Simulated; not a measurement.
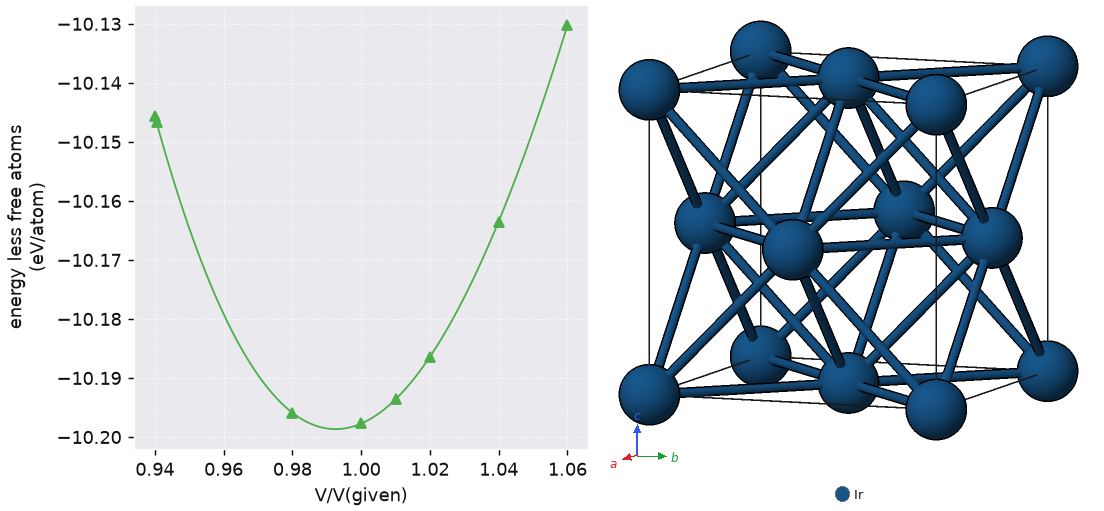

Plotted: energy less free atoms against V/V(given) for Ir, space group Fm-3m (No. 225). The conventional cell is drawn beside the plot.

Starting cell:
```
CELL_PARAMETERS angstrom
0.00000 1.91970 1.91970
1.91970 0.00000 1.91970
1.91970 1.91970 0.00000
ATOMIC_POSITIONS crystal
Ir 0.00000 0.00000 0.00000
```

How it was computed, with an electronic-structure code: periodic Kohn-Sham DFT of a crystal at fixed atoms, scaled to the stated factor times the given cell; pressure positive in compression, energy less spherical unpolarised free atoms. Level: PBEsol.

- method: all-electron LAPW
- relativity: scalar
- k mesh: 15×15×15
- occupations: Fermi–Dirac
- smearing width: 0.05 eV
- basis error target: 0.5 (meV/atom)
- nucleus: Gaussian

V(given) is 14.15 Å³/atom.

From this curve and the settings, what does the calculation give for the pressure at the same points?

The pressure falls from 24.1 GPa at V/V(given) 0.9400 to −21.5 GPa at 1.0600, and changes sign near 0.993.

| V/V(given) | pressure (GPa) |
| --- | --- |
| 0.9400 | 24.1 |
| 0.9405 | 23.9 |
| 0.9800 | 5.1 |
| 1.0000 | −2.8 |
| 1.0100 | −6.4 |
| 1.0200 | −9.8 |
| 1.0400 | −16.0 |
| 1.0600 | −21.5 |

Limits of the calculation: no spin-orbit coupling on heavy atoms.

Time and hardware: 8 timed runs behind this needed 11 to 15 s of wall time each (median 13 s), on one thread of Intel Xeon Platinum 8488C (Sapphire Rapids). Launch command: `dft run input.yaml --threads 1 --pin off --max-ram 3072MiB --backend cpu --events-out ev --progress --plain --runs-dir out`. The hosts were shared with other jobs. The program was a development build.
